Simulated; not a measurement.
## Band-structure calculation of MoN (part 2 of 2)

Continued. System: MoN (4 atoms in the cell). Method: DFT r2SCAN, scalar-relativistic, plane waves, PAW, spin-polarised; cutoff 500 eV, 18×18×8 k-mesh, Gaussian smearing of 0.1 eV, collinear spins. The structure derives from a Materials Project entry.

Geometry of the input (Å; fractional positions):
```
2.8592  0.0000  0.0000
-1.4296  2.4761  0.0000
0.0000  0.0000  5.6847
Mo 0.0000  0.0000  0.0000
Mo 0.0000  0.0000  0.5000
N  0.6667  0.3333  0.2500
N  0.3333  0.6667  0.7500
```

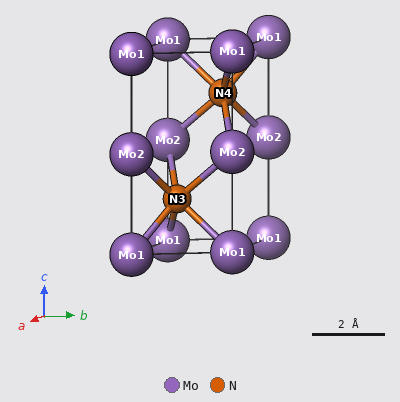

**Figure 1.** The input geometry (ball-and-stick view of the cell of the calculation, seen slightly off an axis; atoms are numbered from 1 in the order of the input).

## Output, continued
```
--- Per-component energies (eV) ---
  E_band       = -65.885067
  E_kinetic    = 1146.763362
  E_local      = -1747.097044  (includes V_loc(G=0)·N_el)
  E_nonlocal   = 374.147444
  E_hartree    = 563.533463
  E_xc         = -477.766805
  E_vxc        = -682.838963  (∫ρ·V_xc dr)
  E_paw        = -6691.393333  (= ΣΔE_a)
  E_vpaw       = -327.072518  (= ΣTr[D̂ρ^β])
  E_aug_tail   = 0.000014  (compensation charges beyond the density's cutoff)
  E_vtau       = 43.145629  (kinetic-family band-sum trace: ∫τ·v_τ [+ j·A + Jᵃ·Aᵃ] dr)
  E_ewald      = -3874.436137
  E_core_change = -0.501537  (= ΣΔE_core)
  E_smearing   = -0.009558  (= −TS)
  E_closure    = 0.000000  (closes the sum)
  Σ components = -10706.760131   (vs F -10706.760131, Δ=0.00e0)
--- Forces (eV/Å), atoms counted from 1 ---
  atom   1  Mo     0.00000000     0.00000000     0.00000000
  atom   2  Mo     0.00000000     0.00000000     0.00000000
  atom   3  N      0.00000000     0.00000000     0.00000000
  atom   4  N     -0.00000000    -0.00000000     0.00000000
  max |Σ_I F_I| component: 3.70e-17 eV/Å
--- Stress (GPa, compression-positive) ---
       -3.605173       0.000000       0.000000
        0.000000      -3.605173       0.000000
        0.000000       0.000000      -3.656538
  P = ⅓ Tr σ = -3.6223 GPa (-36.223 kbar)
--- Band table (eV; the first three rows and the last of 370) ---
  k-point 0 ↑: bands = ["-43.2040", "-43.1183", "-17.1727", "-16.3045", "-15.9987", "-15.9987", "-15.9244", "-15.9244", "2.3296", "4.4493", "11.7184", "14.9921", "14.9921", "15.5978", "17.0841", "18.5349", "18.5349", "19.0762", "19.0762", "19.6522", "19.6522", "22.1464", "22.4517", "22.4517", "25.7896", "25.7896", "25.8872", "28.0280", "32.9225"]
  k-point 1 ↑: bands = ["-43.2008", "-43.1216", "-17.1415", "-16.3395", "-15.9959", "-15.9959", "-15.9273", "-15.9273", "2.4001", "4.3508", "11.8600", "15.0607", "15.0607", "15.3884", "17.2737", "17.9910", "17.9910", "19.5765", "19.5765", "19.6973", "19.6973", "21.8592", "22.4795", "22.4795", "25.6304", "25.6304", "26.0562", "28.1243", "32.6901"]
  k-point 2 ↑: bands = ["-43.1915", "-43.1310", "-17.0519", "-16.4385", "-15.9879", "-15.9879", "-15.9354", "-15.9354", "2.6033", "4.0827", "12.2554", "14.8827", "15.2648", "15.2648", "17.2779", "17.2779", "17.7490", "19.8251", "19.8251", "20.0887", "20.0887", "21.1301", "22.6490", "22.6490", "25.1846", "25.1846", "26.5197", "28.2806", "32.2272"]
  k-point 184 ↓: bands = ["-42.9927", "-42.9927", "-16.6990", "-16.6990", "-16.6797", "-16.6797", "-16.5006", "-16.5006", "4.3244", "4.3244", "12.8625", "12.8625", "14.3951", "14.3951", "14.8518", "14.8518", "19.1944", "19.1944", "22.1453", "22.1453", "22.4200", "22.4200", "23.1490", "23.1490", "27.4960", "27.4960", "33.2582", "33.2582", "33.7744"]
--- Löwdin populations: 4 sites ---
  site symbol       q [e]    m [muB]
     0     Mo     13.2697     0.0000
     1     Mo     13.2697     0.0000
     2      N      5.6637    -0.0000
     3      N      5.6637    -0.0000
  spilling = 0.003501 (of n_electrons = 38.000000)
--- Bader charges: 4 sites ---
  site symbol  charge [e]  shift [e]    m [muB]
     0     Mo      1.4803     0.0000     0.0000
     1     Mo      1.4803     0.0000     0.0000
     2      N     -1.4804     0.0000     0.0000
     3      N     -1.4803     0.0000     0.0000
  estimated error of the sums over rays = 4.5e-4 e
```

## File bader_charges.tsv
```
# site	symbol	x_ang	y_ang	z_ang	partial_charge_e	electrons	volume_ang3	relative_density_drop	shared_charge_e	partial_wave_shift_e	spin_moment_mub
# quadrature_error_electrons = 4.5e-4
0	Mo	0.0000	0.0000	0.0000	1.48034	40.51966	10.94	-	1.48034	0.00004	0.00001
1	Mo	0.0000	0.0000	2.8424	1.48034	40.51966	10.94	-	1.48034	0.00004	0.00001
2	N	1.4296	0.8254	1.4212	-1.48036	8.48036	9.18	-	-1.48036	0.00004	0.00000
3	N	0.0000	1.6508	4.2635	-1.48032	8.48032	9.18	-	-1.48032	0.00004	0.00000
```

## File populations.tsv
```
# site	symbol	l	j	q_up	q_dn
# orbitals = lowdin
# n_electrons = 38.000000
# spilling = 0.003501
0	Mo	0_4S	-	0.972712	0.972712
0	Mo	0_5S	-	0.213668	0.213668
0	Mo	1_4P	-	2.992143	2.992143
0	Mo	2_4D	-	2.456353	2.456349
1	Mo	0_4S	-	0.972712	0.972712
1	Mo	0_5S	-	0.213668	0.213668
1	Mo	1_4P	-	2.992143	2.992143
1	Mo	2_4D	-	2.456353	2.456349
2	N	0_2S	-	0.759735	0.759735
2	N	1_2P	-	2.072129	2.072130
3	N	0_2S	-	0.759735	0.759735
3	N	1_2P	-	2.072129	2.072130
```

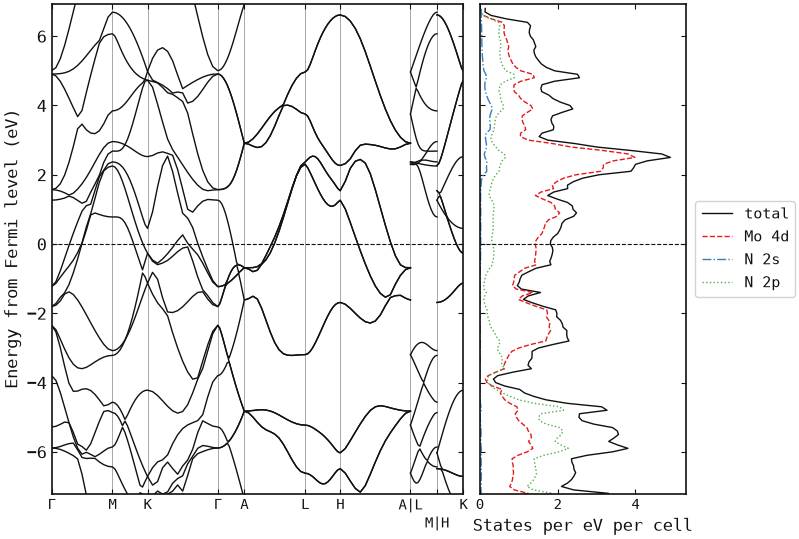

**Figure 2.** Band structure along Γ–M–K–Γ–A–L–H–A|L–M|H–K and density of states (projected on Löwdin-orthogonalised atomic shells), with energies from the Fermi level. Bands cross the Fermi level: a metal at this level of theory.

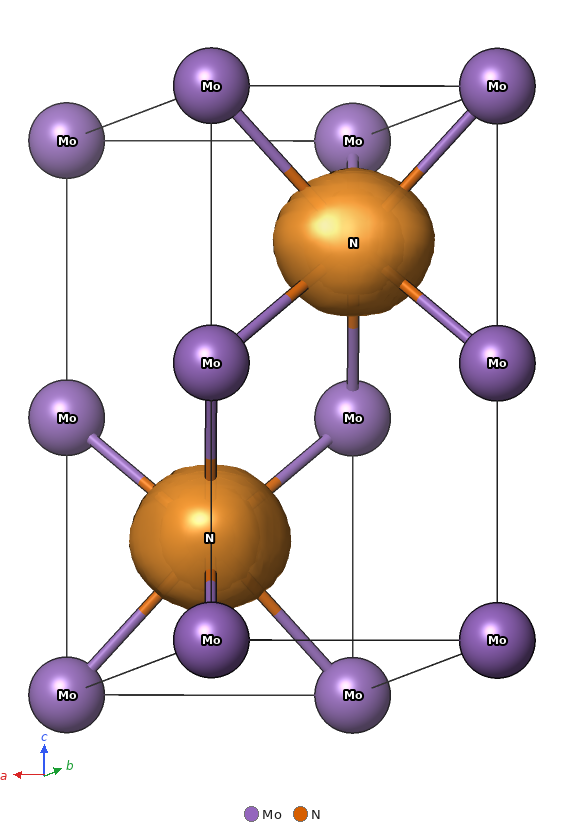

**Figure 3.** Isosurface of the electron localisation function at 0.75 (orange), seen at an oblique angle. Only the valence region is drawn (cores and ρ < 0.01 e/Å³ removed). Sticks mark near contacts. The outline is the cell set on symmetry axes. Values along some short contacts: Mo–N (2.18 Å): the ELF is about 0.15 at the midpoint (a polar contact without a shared pair, in a metal). In a PAW calculation such maps are meaningful between the atoms, not at the nuclei.

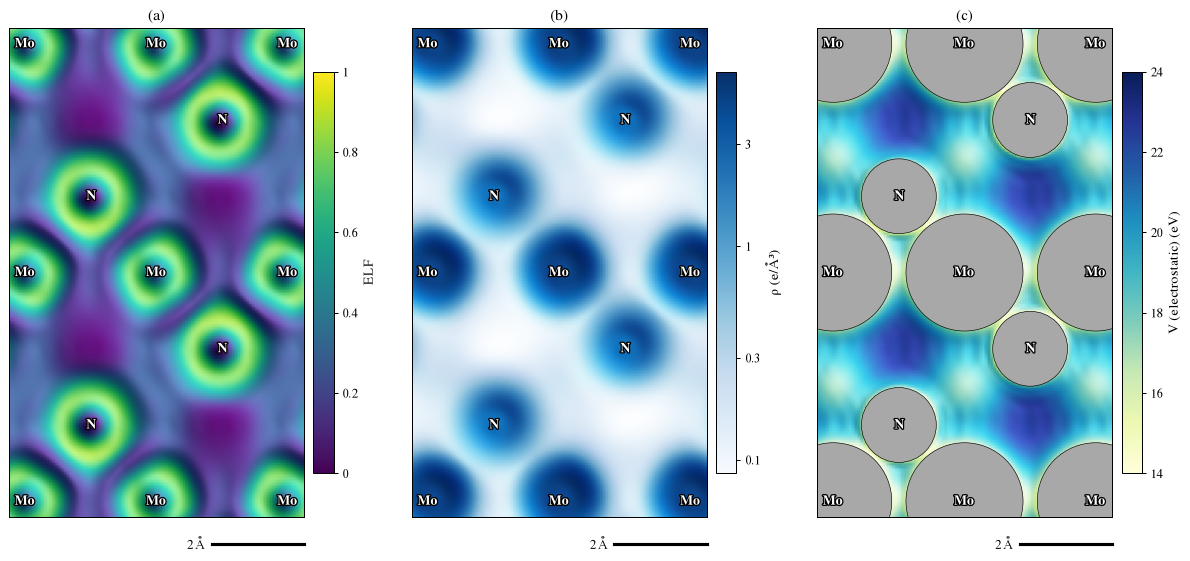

**Figure 4.** (a) electron localisation function; (b) valence charge density (pseudo); (c) electrostatic potential (local pseudopotential plus Hartree) felt by an electron on the (110) plane of the conventional cell. Grey discs, where drawn, cover atomic cores. Atoms in the plane: Mo and N. Mo–N (2.18 Å): the density is about 0.58 e/Å³ at the midpoint; the ELF is about 0.15 at the midpoint; a polar contact without a shared pair, in a metal. Away from the nuclei the density in this plane falls to 0.09 e/Å³ at its lowest. The strong features right at Mo lie inside the PAW spheres (semicore, d or f shells) and say nothing about bonding. Outside the cores the potential energy rises away from the atoms and is highest about 1.6 Å from the nearest atoms; outside the discs it spans about 8 eV, and its zero is arbitrary.

## Key numbers

```json
{"quantity": "outcome", "value": "converged"}
{"quantity": "space group (tolerance 0.01 Å)", "value": "P6₃/mmc (194)"}
{"quantity": "electrons treated", "value": "38"}
{"quantity": "free energy", "value": "−10706.7601 eV"}
{"quantity": "Fermi energy", "value": "20.882 eV"}
{"quantity": "gap on the k-point mesh", "value": "none (metallic)"}
{"quantity": "net moment of the cell", "value": "0.00 μB"}
{"quantity": "integrated absolute moment", "value": "0.00 μB"}
{"quantity": "pressure", "value": "−3.62 GPa"}
{"quantity": "largest force (length of the vector)", "value": "under 0.001 eV/Å"}
{"quantity": "hardware", "value": "1 thread of Intel Xeon (Granite Rapids), 192 GiB of memory available, shared host"}
{"quantity": "wall time", "value": "97 s"}
{"quantity": "peak memory", "value": "0.98 GiB"}
```

## Notes

The electronic state found may not be the lowest one. Warnings of the run: starting moments were lost or changed; no lower state was ruled out.
